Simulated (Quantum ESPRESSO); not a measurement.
## Band-structure run, with input and output: NaCrO2 (part 1 of 2)

- system: NaCrO2 (R-3m, 4 atoms in the cell)
- method: Kohn-Sham DFT of a periodic cell, rev-vdW-DF2, PseudoDojo 0.4.1 SR PBE standard, spin-polarised (Quantum ESPRESSO 7.5)

The structure derives from a Materials Project entry.

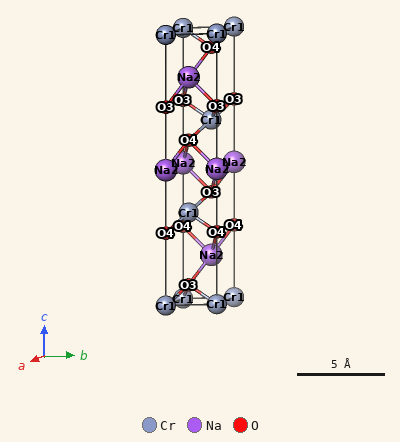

*The input geometry (ball-and-stick view of the cell 3 times as large as that of the calculation, set on its symmetry axes, seen slightly off an axis; atoms are numbered from 1 in the order of the input). An atom can appear more than once, as a periodic image.*

Input file:
```
&CONTROL
  calculation = 'scf'
  prefix = 'pwscf'
  outdir = './tmp'
  pseudo_dir = './pseudo'
  tprnfor = .true.
  tstress = .true.
  disk_io = 'low'
/
&SYSTEM
  ibrav = 0
  nat = 4
  ntyp = 3
  ecutwfc = 94
  nbnd = 28
  input_dft = 'vdw-df2-b86r'
  occupations = 'smearing'
  smearing = 'fd'
  degauss = 0.00367493
  nspin = 2
  starting_magnetization(1) = 0.2143
  starting_magnetization(2) = 0
  starting_magnetization(3) = 0
/
&ELECTRONS
  conv_thr = 8d-10
  electron_maxstep = 120
  mixing_beta = 0.3
/
ATOMIC_SPECIES
Cr    51.9961 Cr.upf
Na    22.9898 Na.upf
O     15.9990 O.upf
CELL_PARAMETERS angstrom
   1.4954021916    0.8633708579    5.2541103959
  -1.4954021916    0.8633708579    5.2541103959
   0.0000000000   -1.7267417157    5.2541103959
ATOMIC_POSITIONS angstrom
Cr     0.0000000000    0.0000000000    0.0000000000
Na     0.0000000000    0.0000000001    7.8811655938
O      0.0000000000    0.0000000001   11.5506949302
O      0.0000000000    0.0000000000    4.2116362575
K_POINTS automatic
8 8 8 0 0 0
```

File bands.in:
```
&CONTROL
  calculation = 'bands'
  prefix = 'pwscf'
  outdir = './tmp'
  pseudo_dir = './pseudo'
  disk_io = 'low'
  verbosity = 'high'
/
&SYSTEM
  ibrav = 0
  nat = 4
  ntyp = 3
  ecutwfc = 94
  nbnd = 28
  input_dft = 'vdw-df2-b86r'
  occupations = 'smearing'
  smearing = 'fd'
  degauss = 0.00367493
  nspin = 2
  starting_magnetization(1) = 0.2143
  starting_magnetization(2) = 0
  starting_magnetization(3) = 0
/
&ELECTRONS
  conv_thr = 1d-08
  electron_maxstep = 120
  mixing_beta = 0.3
  diago_full_acc = .true.
/
ATOMIC_SPECIES
Cr    51.9961 Cr.upf
Na    22.9898 Na.upf
O     15.9990 O.upf
CELL_PARAMETERS angstrom
   1.4954021916    0.8633708579    5.2541103959
  -1.4954021916    0.8633708579    5.2541103959
   0.0000000000   -1.7267417157    5.2541103959
ATOMIC_POSITIONS angstrom
Cr     0.0000000000    0.0000000000    0.0000000000
Na     0.0000000000    0.0000000001    7.8811655938
O      0.0000000000    0.0000000001   11.5506949302
O      0.0000000000    0.0000000000    4.2116362575
K_POINTS crystal
60
 0.0000000000  0.0000000000  0.0000000000 1
 0.0625000000  0.0000000000  0.0000000000 1
 0.1250000000  0.0000000000  0.0000000000 1
 0.1875000000  0.0000000000  0.0000000000 1
 0.2500000000  0.0000000000  0.0000000000 1
 0.3125000000  0.0000000000  0.0000000000 1
 0.3750000000  0.0000000000  0.0000000000 1
 0.4375000000  0.0000000000  0.0000000000 1
 0.5000000000  0.0000000000  0.0000000000 1
 0.5000000000  0.0369336037 -0.0369336037 1
 0.5000000000  0.0738672075 -0.0738672075 1
 0.5000000000  0.1108008112 -0.1108008112 1
 0.5000000000  0.1477344149 -0.1477344149 1
 0.5000000000  0.1846680187 -0.1846680187 1
 0.8153319813  0.5000000000  0.1846680187 1
 0.7837987832  0.5000000000  0.2162012168 1
 0.7522655851  0.5000000000  0.2477344149 1
 0.7207323869  0.5000000000  0.2792676131 1
 0.6891991888  0.5000000000  0.3108008112 1
 0.6576659907  0.5000000000  0.3423340093 1
 0.6261327925  0.5000000000  0.3738672075 1
 0.5945995944  0.5000000000  0.4054004056 1
 0.5630663963  0.5000000000  0.4369336037 1
 0.5315331981  0.5000000000  0.4684668019 1
 0.5000000000  0.5000000000  0.5000000000 1
 0.3750000000  0.3750000000  0.3750000000 1
 0.2500000000  0.2500000000  0.2500000000 1
 0.1250000000  0.1250000000  0.1250000000 1
 0.0000000000  0.0000000000  0.0000000000 1
 0.0311212736  0.0000000000 -0.0311212736 1
 0.0622425472  0.0000000000 -0.0622425472 1
 0.0933638207  0.0000000000 -0.0933638207 1
 0.1244850943  0.0000000000 -0.1244850943 1
 0.1556063679  0.0000000000 -0.1556063679 1
 0.1867276415  0.0000000000 -0.1867276415 1
 0.2178489150  0.0000000000 -0.2178489150 1
 0.2489701886  0.0000000000 -0.2489701886 1
 0.2800914622  0.0000000000 -0.2800914622 1
 0.3112127358  0.0000000000 -0.3112127358 1
 0.3423340093  0.0000000000 -0.3423340093 1
 0.6576659907  0.3423340093  0.0000000000 1
 0.6182494930  0.3817505070  0.0000000000 1
 0.5788329953  0.4211670047  0.0000000000 1
 0.5394164977  0.4605835023  0.0000000000 1
 0.5000000000  0.5000000000  0.0000000000 1
 0.6576659907  0.6576659907  0.1846680187 1
 0.6418993916  0.6418993916  0.2162012168 1
 0.6261327925  0.6261327925  0.2477344149 1
 0.6103661935  0.6103661935  0.2792676131 1
 0.5945995944  0.5945995944  0.3108008112 1
 0.5788329953  0.5788329953  0.3423340093 1
 0.5630663963  0.5630663963  0.3738672075 1
 0.5472997972  0.5472997972  0.4054004056 1
 0.5315331981  0.5315331981  0.4369336037 1
 0.5157665991  0.5157665991  0.4684668019 1
 0.5000000000  0.5000000000  0.5000000000 1
 0.5000000000  0.0000000000  0.0000000000 1
 0.6051106604  0.1141113364  0.1141113364 1
 0.7102213209  0.2282226729  0.2282226729 1
 0.8153319813  0.3423340093  0.3423340093 1
```

Run on 1 thread of AMD EPYC (Zen 3), 24 GiB of memory available, shared host.

Launch command:
```bash
OMP_NUM_THREADS=1 pw.x -in pw.in > pw.out
OMP_NUM_THREADS=1 pw.x -in bands.in > bands.out
```

What the program printed:
```
This program is part of the open-source Quantum ESPRESSO suite
     for quantum simulation of materials; please cite
         "P. Giannozzi et al., J. Phys.:Condens. Matter 21 395502 (2009);
         "P. Giannozzi et al., J. Phys.:Condens. Matter 29 465901 (2017);
         "P. Giannozzi et al., J. Chem. Phys. 152 154105 (2020);
          URL
     in publications or presentations arising from this work. More details at

     IMPORTANT: XC functional enforced from input :
     Exchange-correlation= VDW-DF2-B86R
                           (   1   4  26   0   2   0   0)
     Any further DFT definition will be discarded
     Please, verify this is what you really want

     Message from routine setup:
     using ibrav=0 with symmetry is DISCOURAGED, use correct ibrav instead

     G-vector sticks info
     --------------------
     sticks:   dense  smooth     PW     G-vecs:    dense   smooth      PW
     Sum        1711    1711    523                33901    33901    5873

     Using Slab Decomposition

     bravais-lattice index     =            0
     lattice parameter (alat)  =      10.4513  a.u.
     unit-cell volume          =     274.6644 (a.u.)^3
     number of atoms/cell      =            4
     number of atomic types    =            3
     number of electrons       =        35.00
     number of Kohn-Sham states=           28
     kinetic-energy cutoff     =      94.0000  Ry
     charge density cutoff     =     376.0000  Ry
     scf convergence threshold =      8.0E-10
     mixing beta               =       0.3000
     number of iterations used =            8  plain     mixing
     Exchange-correlation= VDW-DF2-B86R
                           (   1   4  26   0   2   0   0)

     celldm(1)=  10.451281  celldm(2)=   0.000000  celldm(3)=   0.000000
     celldm(4)=   0.000000  celldm(5)=   0.000000  celldm(6)=   0.000000

     crystal axes: (cart. coord. in units of alat)
               a(1) = (   0.270388   0.156109   0.950011 )
               a(2) = (  -0.270388   0.156109   0.950011 )
               a(3) = (   0.000000  -0.312217   0.950011 )

     reciprocal axes: (cart. coord. in units 2 pi/alat)
               b(1) = (  1.849195  1.067633  0.350873 )
               b(2) = ( -1.849195  1.067633  0.350873 )
               b(3) = ( -0.000000 -2.135266  0.350873 )

     PseudoPot. # 1 for Cr read from file:
     Cr.upf
     Pseudo is Norm-conserving + core correction, Zval = 14.0
     Generated using ONCVPSP code by D. R. Hamann
     Using radial grid of 1638 points,  6 beta functions with:
                l(1) =   0
                l(2) =   0
                l(3) =   1
                l(4) =   1
                l(5) =   2
                l(6) =   2

     PseudoPot. # 2 for Na read from file:
     Na.upf
     Pseudo is Norm-conserving, Zval =  9.0
     Generated using ONCVPSP code by D. R. Hamann
     Using radial grid of 1992 points,  4 beta functions with:
                l(1) =   0
                l(2) =   0
                l(3) =   1
                l(4) =   1

     PseudoPot. # 3 for O  read from file:
     O.upf
     Pseudo is Norm-conserving + core correction, Zval =  6.0
     Generated using ONCVPSP code by D. R. Hamann
     Using radial grid of  936 points,  5 beta functions with:
                l(1) =   0
                l(2) =   0
                l(3) =   1
                l(4) =   1
                l(5) =   2

     atomic species   valence    mass     pseudopotential
     Cr               14.00    51.99610     Cr( 1.00)
     Na                9.00    22.98980     Na( 1.00)
     O                 6.00    15.99900     O ( 1.00)

     Starting magnetic structure
     atomic species   magnetization
     Cr              0.214
     Na              0.000
     O               0.000

     12 Sym. Ops., with inversion, found

   Cartesian axes

     site n.     atom                  positions (alat units)
         1        Cr     tau(   1) = (   0.0000000   0.0000000   0.0000000  )
         2        Na     tau(   2) = (   0.0000000   0.0000000   1.4250162  )
         3        O      tau(   3) = (   0.0000000   0.0000000   2.0885143  )
         4        O      tau(   4) = (   0.0000000   0.0000000   0.7615180  )

     number of k points=    65  Fermi-Dirac smearing, width (Ry)=  0.0037
                       cart. coord. in units 2pi/alat
        k(    1) = (   0.0000000   0.0000000   0.0000000), wk =   0.0019531
        k(    2) = (  -0.0000000  -0.2669083   0.0438592), wk =   0.0117188
        k(    3) = (  -0.0000000  -0.5338165   0.0877183), wk =   0.0117188
        k(    4) = (  -0.0000000  -0.8007248   0.1315775), wk =   0.0117188
        k(    5) = (   0.0000000   1.0676331  -0.1754366), wk =   0.0058594
        k(    6) = (  -0.2311493  -0.1334541   0.0877183), wk =   0.0117188
        k(    7) = (  -0.2311493  -0.4003624   0.1315775), wk =   0.0234375
        k(    8) = (  -0.2311493  -0.6672707   0.1754366), wk =   0.0234375
        k(    9) = (  -0.2311493   1.2010872  -0.1315775), wk =   0.0234375
        k(   10) = (  -0.2311493   0.9341790  -0.0877183), wk =   0.0234375
        k(   11) = (  -0.2311493   0.6672707  -0.0438592), wk =   0.0234375
        k(   12) = (  -0.2311493   0.4003624  -0.0000000), wk =   0.0117188
        k(   13) = (  -0.4622987  -0.2669083   0.1754366), wk =   0.0117188
        k(   14) = (  -0.4622987  -0.5338165   0.2192958), wk =   0.0234375
        k(   15) = (  -0.4622987   1.3345414  -0.0877183), wk =   0.0234375
        k(   16) = (  -0.4622987   1.0676331  -0.0438592), wk =   0.0234375
        k(   17) = (  -0.4622987   0.8007248  -0.0000000), wk =   0.0117188
        k(   18) = (  -0.6934480  -0.4003624   0.2631549), wk =   0.0117188
        k(   19) = (  -0.6934480   1.4679955  -0.0438592), wk =   0.0234375
        k(   20) = (  -0.6934480   1.2010872  -0.0000000), wk =   0.0117188
        k(   21) = (   0.9245974   0.5338165  -0.3508732), wk =   0.0058594
        k(   22) = (  -0.0000000   0.0000000   0.1315775), wk =   0.0039062
        k(   23) = (  -0.0000000  -0.2669083   0.1754366), wk =   0.0117188
        k(   24) = (  -0.0000000  -0.5338165   0.2192958), wk =   0.0117188
        k(   25) = (   0.0000000   1.3345414  -0.0877183), wk =   0.0117188
        k(   26) = (   0.0000000   1.0676331  -0.0438592), wk =   0.0117188
        k(   27) = (   0.0000000   0.8007248  -0.0000000), wk =   0.0117188
        k(   28) = (   0.0000000   0.5338165   0.0438592), wk =   0.0117188
        k(   29) = (  -0.2311493  -0.1334541   0.2192958), wk =   0.0117188
        k(   30) = (  -0.2311493  -0.4003624   0.2631549), wk =   0.0234375
        k(   31) = (  -0.2311493   1.4679955  -0.0438592), wk =   0.0234375
        k(   32) = (  -0.2311493   1.2010872  -0.0000000), wk =   0.0234375
        k(   33) = (  -0.2311493   0.9341790   0.0438592), wk =   0.0234375
        k(   34) = (  -0.2311493   0.6672707   0.0877183), wk =   0.0234375
        k(   35) = (  -0.4622987  -0.2669083   0.3070141), wk =   0.0117188
        k(   36) = (  -0.4622987   1.6014496  -0.0000000), wk =   0.0234375
        k(   37) = (  -0.4622987   1.3345414   0.0438592), wk =   0.0234375
        k(   38) = (  -0.4622987   1.0676331   0.0877183), wk =   0.0234375
        k(   39) = (  -0.4622987   0.8007248   0.1315775), wk =   0.0234375
        k(   40) = (   1.1557467   0.6672707  -0.3070141), wk =   0.0117188
        k(   41) = (   1.1557467   0.4003624  -0.2631549), wk =   0.0234375
        k(   42) = (   1.1557467   0.1334541  -0.2192958), wk =   0.0234375
        k(   43) = (   1.1557467  -0.1334541  -0.1754366), wk =   0.0117188
        k(   44) = (   0.9245974   0.5338165  -0.2192958), wk =   0.0117188
        k(   45) = (   0.9245974   0.2669083  -0.1754366), wk =   0.0234375
        k(   46) = (   0.6934480   0.4003624  -0.1315775), wk =   0.0117188
        k(   47) = (  -0.0000000   0.0000000   0.2631549), wk =   0.0039062
        k(   48) = (  -0.0000000  -0.2669083   0.3070141), wk =   0.0117188
        k(   49) = (   0.0000000   1.6014496  -0.0000000), wk =   0.0117188
        k(   50) = (   0.0000000   1.3345414   0.0438592), wk =   0.0117188
        k(   51) = (   0.0000000   1.0676331   0.0877183), wk =   0.0117188
        k(   52) = (  -0.2311493  -0.1334541   0.3508732), wk =   0.0117188
        k(   53) = (  -0.2311493   1.7349038   0.0438592), wk =   0.0234375
        k(   54) = (  -0.2311493   1.4679955   0.0877183), wk =   0.0234375
        k(   55) = (  -0.2311493   1.2010872   0.1315775), wk =   0.0234375
        k(   56) = (   1.3868961   0.8007248  -0.2631549), wk =   0.0117188
        k(   57) = (   1.3868961   0.5338165  -0.2192958), wk =   0.0234375
        k(   58) = (   1.3868961   0.2669083  -0.1754366), wk =   0.0117188
        k(   59) = (   1.1557467   0.6672707  -0.1754366), wk =   0.0117188
        k(   60) = (   0.0000000   0.0000000   0.3947324), wk =   0.0039062
        k(   61) = (   0.0000000   1.8683579   0.0877183), wk =   0.0117188
        k(   62) = (   0.0000000   1.6014496   0.1315775), wk =   0.0117188
        k(   63) = (   1.6180454   0.9341790  -0.2192958), wk =   0.0117188
        k(   64) = (   1.6180454   0.6672707  -0.1754366), wk =   0.0117188
        k(   65) = (   0.0000000   0.0000000  -0.5263098), wk =   0.0019531

     Dense  grid:    33901 G-vectors     FFT dimensions: (  72,  72,  72)
```

Time and hardware: the rev-vdW-DF2 band structure behind this (4 atoms in its input) took 15 min (wall time) on one thread of AMD EPYC 7B13 (Zen 3). The machine was shared, so the time is rough.
